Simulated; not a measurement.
ZnO

```
Zn O
1.0
     4.26877    0.00000    0.00000
     0.00000    4.26877    0.00000
     0.00000    0.00000    4.26877
Zn O
4 4
Direct
  0.00000 0.00000 0.00000
  0.50000 0.50000 0.00000
  0.50000 0.00000 0.50000
  0.00000 0.50000 0.50000
  0.50000 0.00000 0.00000
  0.00000 0.50000 0.00000
  0.00000 0.00000 0.50000
  0.50000 0.50000 0.50000
```

Space group Fm-3m; a structure from a database of computed crystals, not necessarily the ambient phase; changed on purpose from its base cell (strained, and its atoms moved where the space group lets them).

All numbers below come from DFT PBEsol, scalar-relativistic, plane waves, PAW.

### What can the converged valence pseudo-density and electron localisation function tell about the bonding?

Zn–O (2.13 Å): ρ at the midpoint is about 0.42 e/Å³; the ELF peaks at about 0.80 in the valence shell of O, 0.6 Å from its nucleus, and is about 0.20 at the midpoint: no shared electron pair shows on this line.

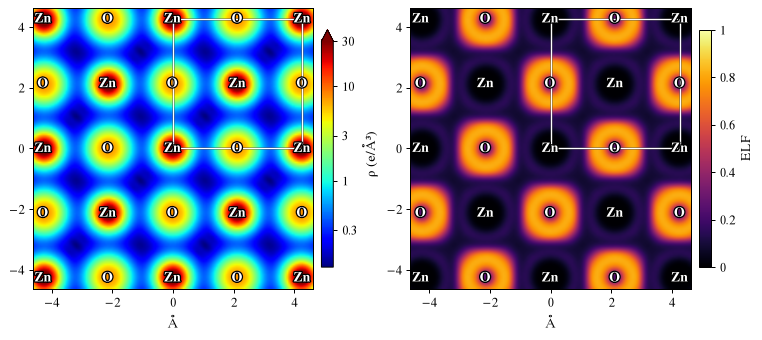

Computed valence pseudo-density and electron localisation function on the (100) plane of the conventional cell, in this order. 

Cost: the PBEsol single point behind this (2 atoms in its input) took 4.9 s (wall time) on one thread (processor not recorded). The command was `dft run input.yaml --threads 1 --pin off --max-ram 1331MiB --backend cpu --events-out ev --progress --plain --runs-dir out`. The program was a development build.
